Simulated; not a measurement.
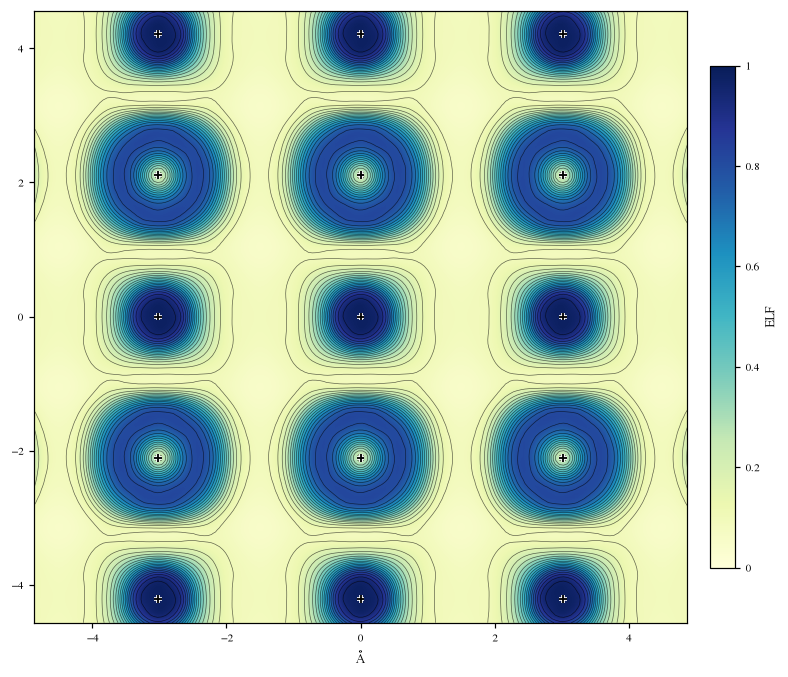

The ELF on a plane through atoms (crosses mark nuclei in the plane).

The calculation used an electronic-structure code, DFT PBE, scalar-relativistic, plane waves, PAW.

Candidates:
A. CoO, a = 3.02 Å, b = 3.02 Å, c = 4.21 Å, α = 90.00°, β = 90.00°, γ = 90.00°. Space group I4/mmm; spin-polarised.
B. NbAs$_{2}$, a = 9.43 Å, b = 3.41 Å, c = 7.87 Å, α = 90.00°, β = 119.40°, γ = 90.00°. Space group C2/m.

### Which candidate gave the map?

Candidate A: CoO on the (100) plane of the conventional cell, which holds Co and O. Co–O (2.11 Å): the ELF peaks at about 0.80 in the valence shell of O, 0.6 Å from its nucleus, and is about 0.15 at the midpoint (no shared electron pair shows on this line).

Of two timed runs behind this, the shorter needed 48 s of wall time and the longer 90 s, on 1 to 2 threads of AMD EPYC 9R45 (Zen 5) or Intel Xeon 6975P-C (Granite Rapids). Shared hosts; development build.
